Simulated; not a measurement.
# Two runs on Cl

System: Cl (I4/mmm, 1 atom in the cell).
Method of run 1: DFT PBEsol, scalar-relativistic, plane waves, PAW, no spin polarisation.

The structure was made by swapping elements on the sites of another compound; it need not be a known phase. Text and figures count atoms from 1; the logs count them from 0 in places.

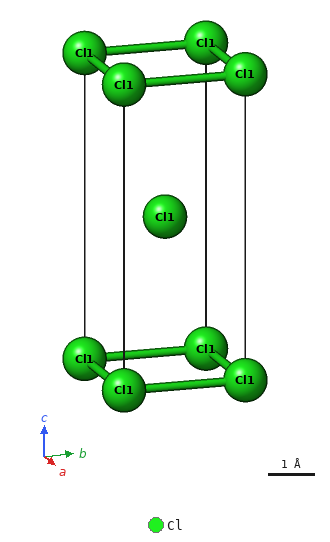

The input geometry (ball-and-stick view of the cell 2 times as large as that of the calculation, set on its symmetry axes, seen slightly off an axis; atoms are numbered from 1 in the order of the input). Near neighbours in the crystal (not all of them lie inside the picture): Cl has 4 Cl at 2.78 Å.

**Input, run 1**
```yaml
crystal:
  lattice:
    - [-1.3892467824, 1.3892467824, 3.4480600813]
    - [1.3892467824, -1.3892467824, 3.4480600813]
    - [1.3892467824, 1.3892467824, -3.4480600813]
  atoms:
    - { symbol: Cl, position: [0.0, 0.0, 0.0] }
basis:
  ecutwfc: 420
kpoints:
  mp_grid: { grid: [8, 8, 8] }
hamiltonian:
  xc: pbesol
scf:
  occupations: { method: gaussian, width: 0.1 }
output:
  forces: true
  stress: true
  eigenvalues: true
```

Command:
```bash
dft run input.yaml --threads 1 --pin off --max-ram 1331MiB --backend cpu --events-out ev --progress --plain --runs-dir out
```

Hardware: 1 thread of an x86-64 CPU, shared host.

**Output, shortened to warnings, some set-up lines, iterations and results (run 1)**
```
Basis set: ecut = 420 eV, 543 PW (Γ), FFT grids on a1+a3, a2+a3, a3, exchange–correlation on 40×40×54 points (8 copies of the dense FFT grid, shifted against one another)
Symmetry: 16 space group operations
k-points: 59 of 512
Initial density: superposition of atomic densities (neutral atoms: chi_scale 0, normalization atom), corrected by the library's trained network
[...]
SCF iter   1: F=—  HF=-1060.348450 eV  |F-HF|=—  |Δ(HF+E_count)|=         —  Δρ=4.00e-3  dr2=3.90e-3  ethr=1.77e-3  ⟨swp⟩=7.7  Hψ=3987  notcnv=0
SCF iter   2: F=—  HF=-1060.347399 eV  |F-HF|=—  |Δ(HF+E_count)|=   1.05e-3  Δρ=2.31e-3  dr2=1.39e-3  ethr=5.57e-5  ⟨swp⟩=1.0  Hψ=945  notcnv=0
SCF iter   3: F=—  HF=-1060.347075 eV  |F-HF|=—  |Δ(HF+E_count)|=   3.24e-4  Δρ=3.45e-4  dr2=1.62e-5  ethr=1.98e-5  ⟨swp⟩=2.4  Hψ=657  notcnv=0
SCF iter   4: F=—  HF=-1060.347080 eV  |F-HF|=—  |Δ(HF+E_count)|=   5.19e-6  Δρ=5.64e-5  dr2=6.34e-7  ethr=2.32e-7  ⟨swp⟩=2.6  Hψ=667  notcnv=0
SCF iter   5: F=-1060.347080 eV  HF=-1060.347080 eV  |F-HF|=4.78e-8  |Δ(HF+E_count)|=   4.59e-7  Δρ=2.19e-5  dr2=9.74e-8  ethr=9.05e-9  ⟨swp⟩=2.5  Hψ=637  notcnv=0
SCF iter   6: F=-1060.347080 eV  HF=-1060.347080 eV  |F-HF|=4.44e-10  |Δ(HF+E_count)|=   3.14e-8  Δρ=1.11e-6  dr2=1.12e-10  ethr=1.39e-9  ⟨swp⟩=4.0  Hψ=1960  notcnv=0
SCF 1 converged in 6 iterations: F = -1060.347080 eV  dr2 = 1.12e-10
SCF converged after 6 iterations
Free energy (F): -1060.347080 eV
Harris-Foulkes:  -1060.347080 eV  (|F-HF|=4.44e-10)
Internal energy: -1060.340751 eV  (E = F + TS)
E sigma→0 (E₀):  -1060.343916 eV
Entropy (-TS):   -0.006329 eV (-6.329 meV/atom)
Fermi energy:    1.094222 eV
--- Per-component energies (eV) ---
  E_band       = -30.693991
  E_kinetic    = 156.711556
  E_local      = -239.825484  (includes V_loc(G=0)·N_el)
  E_nonlocal   = 29.019999
  E_hartree    = 69.249234
  E_xc         = -103.808819
  E_vxc        = -118.486801  (∫ρ·V_xc dr)
  E_paw        = -641.142383  (= ΣΔE_a)
  E_vpaw       = 3.388150  (= ΣTr[D̂ρ^β])
  E_aug_tail   = 0.000096  (compensation charges beyond the density's cutoff)
  E_ewald      = -330.623384
  E_core_change = 0.078432  (= ΣΔE_core)
  E_smearing   = -0.006329  (= −TS)
  E_closure    = 0.000000  (closes the sum)
  Σ components = -1060.347080   (vs F -1060.347080, Δ=0.00e0)
--- Forces (eV/Å), atoms counted from 1 ---
  atom   1  Cl    -0.00000000     0.00000000     0.00000000
  max |Σ_I F_I| component: 1.11e-31 eV/Å
--- Stress (GPa, compression-positive) ---
       -8.962159      -0.000000      -0.000000
       -0.000000      -8.962159      -0.000000
        0.000000       0.000000       0.226543
  P = ⅓ Tr σ = -5.8993 GPa (-58.993 kbar)
```

Run 2 used a changed input.

**The two runs side by side**

```csv
quantity,run 1,run 2
outcome,converged,converged
free energy per atom (eV),−1060.3471,−1060.3815
"energy per atom, smearing taken to zero (eV)",−1060.3439,−1060.3789
gap on the mesh (eV),0.00,0.00
pressure (GPa),−5.90,−6.10
largest force (eV/Å),0.000,0.000
SCF iterations,6,6
irreducible k-points,59,641
plane waves at Γ,543,543
wall time (shared host),1.9 s,13 s
```

Which change of the input explains these differences?

The change (lines with − go, lines with + come):
```diff
-  mp_grid: { grid: [8, 8, 8] }
+  mp_grid: { grid: [20, 20, 20] }
```

The free energy of run 2 is 34.5 meV per atom lower, which measures how much it depends on this numerical setting. The pressure goes from −5.90 to −6.10 GPa. The number of SCF iterations is the same. The irreducible k-points go from 59 to 641.

**Output, shortened to warnings, some set-up lines, iterations and results (run 2)**
```
Basis set: ecut = 420 eV, 543 PW (Γ), FFT grids on a1+a3, a2+a3, a3, exchange–correlation on 40×40×54 points (8 copies of the dense FFT grid, shifted against one another)
Symmetry: 16 space group operations
k-points: 641 of 8000
Initial density: superposition of atomic densities (neutral atoms: chi_scale 0, normalization atom), corrected by the library's trained network
[...]
SCF iter   1: F=—  HF=-1060.382903 eV  |F-HF|=—  |Δ(HF+E_count)|=         —  Δρ=3.96e-3  dr2=3.86e-3  ethr=1.77e-3  ⟨swp⟩=7.7  Hψ=43504  notcnv=0
SCF iter   2: F=—  HF=-1060.381884 eV  |F-HF|=—  |Δ(HF+E_count)|=   1.02e-3  Δρ=2.32e-3  dr2=1.40e-3  ethr=5.51e-5  ⟨swp⟩=1.0  Hψ=10298  notcnv=0
SCF iter   3: F=—  HF=-1060.381548 eV  |F-HF|=—  |Δ(HF+E_count)|=   3.36e-4  Δρ=3.84e-4  dr2=2.01e-5  ethr=2.00e-5  ⟨swp⟩=2.5  Hψ=7173  notcnv=0
SCF iter   4: F=—  HF=-1060.381549 eV  |F-HF|=—  |Δ(HF+E_count)|=   7.75e-7  Δρ=5.56e-5  dr2=5.41e-7  ethr=2.87e-7  ⟨swp⟩=2.4  Hψ=7156  notcnv=0
SCF iter   5: F=—  HF=-1060.381550 eV  |F-HF|=—  |Δ(HF+E_count)|=   7.55e-7  Δρ=2.31e-5  dr2=1.15e-7  ethr=7.73e-9  ⟨swp⟩=2.3  Hψ=6734  notcnv=0
SCF iter   6: F=-1060.381550 eV  HF=-1060.381550 eV  |F-HF|=3.73e-10  |Δ(HF+E_count)|=   2.99e-8  Δρ=1.46e-6  dr2=3.64e-10  ethr=1.43e-9  ⟨swp⟩=5.7  Hψ=24829  notcnv=0
SCF 1 converged in 6 iterations: F = -1060.381550 eV  dr2 = 3.64e-10
SCF converged after 6 iterations
Free energy (F): -1060.381550 eV
Harris-Foulkes:  -1060.381550 eV  (|F-HF|=3.73e-10)
Internal energy: -1060.376262 eV  (E = F + TS)
E sigma→0 (E₀):  -1060.378906 eV
Entropy (-TS):   -0.005288 eV (-5.288 meV/atom)
Fermi energy:    1.113389 eV
--- Per-component energies (eV) ---
  E_band       = -30.730539
  E_kinetic    = 156.658086
  E_local      = -239.806175  (includes V_loc(G=0)·N_el)
  E_nonlocal   = 29.015957
  E_hartree    = 69.248296
  E_xc         = -103.817692
  E_vxc        = -118.497638  (∫ρ·V_xc dr)
  E_paw        = -641.129877  (= ΣΔE_a)
  E_vpaw       = 3.402407  (= ΣTr[D̂ρ^β])
  E_aug_tail   = 0.000096  (compensation charges beyond the density's cutoff)
  E_ewald      = -330.623384
  E_core_change = 0.078432  (= ΣΔE_core)
  E_smearing   = -0.005288  (= −TS)
  E_closure    = 0.000000  (closes the sum)
  Σ components = -1060.381550   (vs F -1060.381550, Δ=0.00e0)
--- Forces (eV/Å), atoms counted from 1 ---
  atom   1  Cl    -0.00000000     0.00000000     0.00000000
  max |Σ_I F_I| component: 4.62e-33 eV/Å
--- Stress (GPa, compression-positive) ---
       -9.280889      -0.000000       0.000000
       -0.000000      -9.280889       0.000000
       -0.000000      -0.000000       0.254403
  P = ⅓ Tr σ = -6.1025 GPa (-61.025 kbar)
```

For both runs: The cell holds an odd number of electrons but the run has no spin polarisation.
